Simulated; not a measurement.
System: SiO₂, space group I-42d (No. 122).

Structure:
```xyz
6
Lattice="-2.4732 2.4732 3.6564 2.4732 -2.4732 3.6564 2.4732 2.4732 -3.6564" Properties=species:S:1:pos:R:3 pbc="T T T"
Si    0.0000    0.0000    0.0000
Si    0.0000    2.4732    1.8282
O     1.2366    2.9588    2.7423
O     0.4856    1.2366    0.9141
O    -1.2366    1.9877    2.7423
O    -0.4856    3.7099    0.9141
```

Displacement pattern for amplitude 1 (x, y, z for each atom, in the order of the cell):
```csv
atom,x,y,z
Si1,0.00,0.00,0.37
Si2,0.00,0.00,-0.37
O3,0.00,-1.00,0.00
O4,1.00,0.00,0.00
O5,0.00,1.00,0.00
O6,-1.00,0.00,0.00
```

Computed with an electronic-structure code: a normal mode of the cell frozen into a crystal at growing amplitude, by plane-wave density functional theory with PAW datasets, free energies less that of the undisturbed cell; scalar-relativistic. Level: r2SCAN, no spin polarisation.

| setting | value |
| --- | --- |
| wave cutoff | 500 eV |
| k mesh | 6×6×6 |
| occupations | Gaussian |
| smearing width | 0.05 eV |
| k shift | (0, 0, 0) (mesh steps) |
| start | relaxed |

The points at mode amplitude −0.15, −0.05, 0.1 and 0.2 follow from computed ones by symmetry.

Predict the energy change and force along the mode against mode amplitude. The mode amplitude takes the values −0.200, −0.150, −0.100, −0.050, 0.000, 0.025, 0.050, 0.075, 0.100, 0.125, 0.150, 0.175, 0.200 Å.

The energy rises on both sides of the starting structure, which is therefore the lowest of these points. The energy change is 987.1 meV/cell at mode amplitude −0.200 Å and 987.1 meV/cell at 0.200 Å; the lowest computed point is at mode amplitude 0.000 Å (0.0 meV/cell). The force along the mode falls from 9.9 eV/Å at mode amplitude −0.200 Å to −9.9 eV/Å at 0.200 Å, and changes sign near 0.000 Å. The harmonic force constant k (E = k x²/2 near the start) is 49.3 eV/Å². The phonon wavenumber is 433 cm⁻¹.

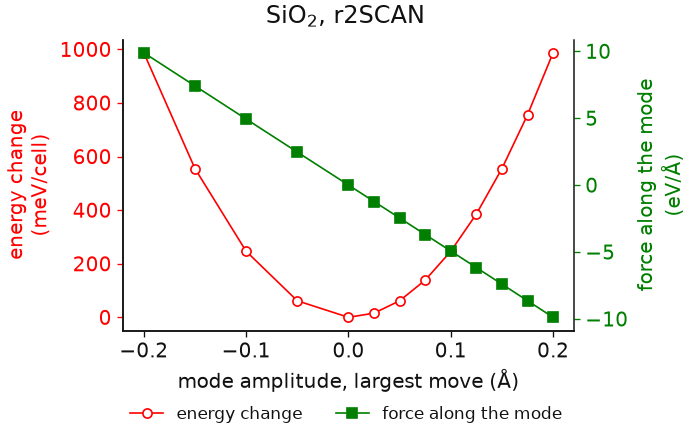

Timing: 9 of the runs behind this (r2SCAN single point; inputs of 6 atoms) needed 8.7 to 24 s of wall time each (median 9.3 s), on 1 to 2 threads of AMD EPYC 7R43 (Zen 3) or Intel Xeon at 2.5 GHz (Skylake/Cascade Lake). Launch command of the longest: `dft run input.yaml --threads 1 --pin off --max-ram 2560MiB --backend cpu --events-out ev --progress --plain --runs-dir out`. The hosts were shared, and the program was a development build.
